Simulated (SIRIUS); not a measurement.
## V: 7 runs along one coordinate

System: V (Im-3m, 1 atom in the cell).
Method: Kohn-Sham DFT of a periodic cell, PBEsol, dojo-sr-pbesol-0.4.1-standard, spin-polarised (SIRIUS 7.10.0).

The 7 runs differ only in the geometry, by an even scaling of the cell at fixed fractional positions. The structure derives from an entry of the Crystallography Open Database.

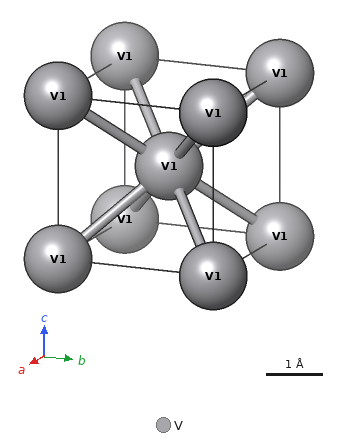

Figure 1. The structure of run 4 (ball-and-stick view of the cell 2 times as large as that of the calculation, set on its symmetry axes, seen slightly off an axis; atoms are numbered from 1 in the order of the input).

**Input of run 4**
```
{
  "control": {
    "processing_unit": "cpu",
    "verbosity": 2,
    "num_bands_to_print": 13,
    "print_forces": true,
    "print_stress": true
  },
  "parameters": {
    "electronic_structure_method": "pseudopotential",
    "xc_functionals": ["XC_GGA_X_PBE_SOL", "XC_GGA_C_PBE_SOL"],
    "gk_cutoff": 9.2,
    "pw_cutoff": 18.4,
    "ngridk": [12, 12, 12],
    "shiftk": [0, 0, 0],
    "smearing": "fermi_dirac",
    "smearing_width": 0.0018374661,
    "num_bands": 13,
    "num_mag_dims": 1,
    "num_dft_iter": 100,
    "energy_tol": 1e-08,
    "density_tol": 1e-06
  },
  "iterative_solver": {
    "type": "davidson",
    "min_tolerance": 1e-09,
    "tolerance_scale": [0.1, 0.25]
  },
  "mixer": {
    "type": "anderson",
    "beta": 0.5,
    "max_history": 8
  },
  "settings": {
    "tol_ne": 1e-10,
    "pseudo_grid_cutoff": 6.5,
    "smooth_initial_mag": true
  },
  "unit_cell": {
    "lattice_vectors": [
      [-2.861706756827, 2.861706756827, 2.861706756827],
      [2.861706756827, -2.861706756827, 2.861706756827],
      [2.861706756827, 2.861706756827, -2.861706756827]
    ],
    "atom_coordinate_units": "lattice",
    "atom_types": ["V"],
    "atom_files": {
      "V": "V.json"
    },
    "atoms": {
      "V": [
        [0.0, 0.0, 0.0, 0.0, 0.0, 2.0]
      ]
    }
  }
}
```

Command:
```bash
upf_to_json V.upf
OMP_NUM_THREADS=1 sirius.scf --input=sirius.json --output=out.json --task=0
```

Lattice vectors (Å) and fractional positions of run 4:
```
  -1.514350    1.514350    1.514350
   1.514350   -1.514350    1.514350
   1.514350    1.514350   -1.514350
V   0.000000  0.000000  0.000000
```

Run 3 has the same physical settings and fractional positions; its lattice vectors (Å) are:
```
  -1.504186    1.504186    1.504186
   1.504186   -1.504186    1.504186
   1.504186    1.504186   -1.504186
```

**Results, with one run withheld**

| run | volume per atom (Å³) | free energy per atom, from the lowest run given (meV) | pressure (GPa) |
| --- | --- | --- | --- |
| 1 | 13.058 | 0.00 | −1.62 |
| 2 | 13.336 | 6.12 | −5.41 |
| 3 | 13.613 | ? | ? |
| 4 | 13.891 | 36.62 | −11.99 |
| 5 | 14.169 | 59.88 | −14.82 |
| 6 | 14.447 | 87.80 | −17.36 |
| 7 | 14.725 | 119.91 | −19.65 |

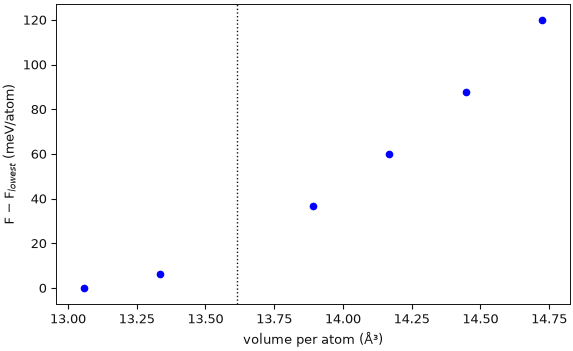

Figure 2. Free energy per atom of the runs given; the dotted line marks run 3.

Estimate the energy of run 3 from the others.

A cubic polynomial in V^(−2/3) (the Birch–Murnaghan form), fitted to the 6 runs given, misses them by under 0.01 meV per atom. With x = V^(−2/3) − 0.17284 Å⁻², it reads F = 38.554 − 9232.2 x + 5.477e+05 x² − 2.9783e+05 x³ (meV per atom). At run 3 it gives 18.50 meV per atom, and the run itself gives 18.52. The slope of the fit gives a pressure −dF/dV of −8.85 GPa there, and the run prints −8.86 GPa. The fit has no minimum inside this range.

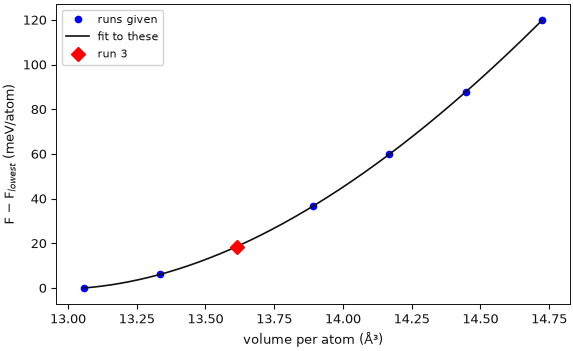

Figure 3. The fit and the withheld run.

**Some lines of the output (run 3)**
```
[...]
[find] Total energy                   :     -73.72163490 (Ha),    -147.44326979 (Ry)
[find] Free energy (E-TS)             :     -73.72228264 (Ha),    -147.44456528 (Ry)
[find] Efermi                         :       0.59945510
[find] Total energy                   :     -73.72163468 (Ha),    -147.44326936 (Ry)
[find] Free energy (E-TS)             :     -73.72228297 (Ha),    -147.44456594 (Ry)
[find] Efermi                         :       0.59945378
[find] Total energy                   :     -73.72163498 (Ha),    -147.44326996 (Ry)
[find] Free energy (E-TS)             :     -73.72228343 (Ha),    -147.44456686 (Ry)
[find] Efermi                         :       0.59945880
[find] Total energy                   :     -73.72163508 (Ha),    -147.44327015 (Ry)
[find] Free energy (E-TS)             :     -73.72228350 (Ha),    -147.44456699 (Ry)
[find] Efermi                         :       0.59946290
[find] Total energy                   :     -73.72163507 (Ha),    -147.44327014 (Ry)
[find] Efermi                         :       0.59946221
```

Notes: Points of doubt noted for this run: start moment lost.

Timing: 7 timed runs behind this (PBEsol single point) took 28 to 43 s of wall time each (median 33 s), on one thread of Arm Neoverse V2. The hosts were shared with other jobs.
